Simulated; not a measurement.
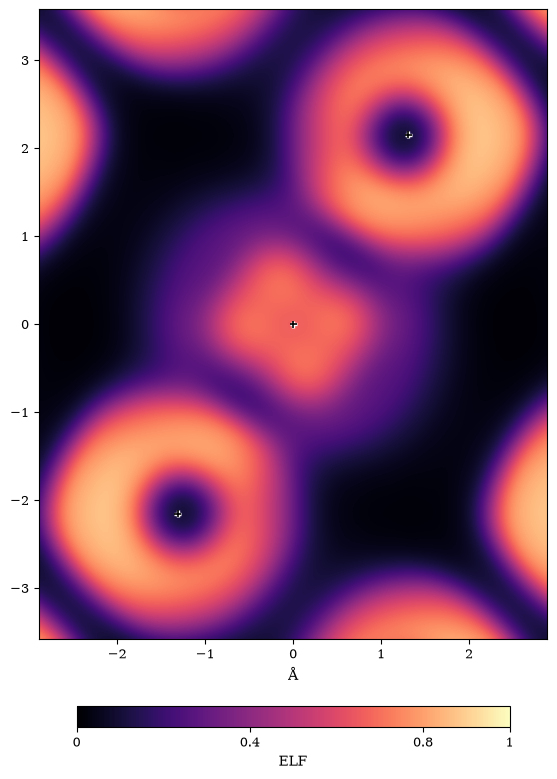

The ELF on a plane through atoms (crosses mark nuclei in the plane).

All numbers below come from DFT, PBE, plane-wave PAW, default files, scalar-relativistic.

Candidates:
A. Nb2O5, a = 12.73 Å, b = 4.88 Å, c = 5.40 Å, α = 90.00°, β = 105.49°, γ = 90.00°. Space group C2/c; computed pressure about 9 GPa in this cell.
B. PtSe2, a = 3.73 Å, b = 3.73 Å, c = 5.08 Å, α = 90.00°, β = 90.00°, γ = 120.00°. Space group P-3m1; computed pressure about 4 GPa in this cell.
C. SiC, a = 4.36 Å, b = 4.36 Å, c = 4.36 Å, α = 90.00°, β = 90.00°, γ = 90.00°. Space group F-43m; computed pressure about 3 GPa in this cell.

Which system is this?

Answer. Candidate B: PtSe2 on the (110) plane of the conventional cell, which holds Pt and Se. Pt–Se (2.52 Å): the ELF is about 0.50 at the midpoint.

Run times: 3 timed runs behind this (inputs of 2 to 14 atoms) needed 3.8 to 51 s of wall time each, on 1 to 4 threads of Intel Xeon Platinum 8488C (Sapphire Rapids). The hosts were shared, and the program was a development build.
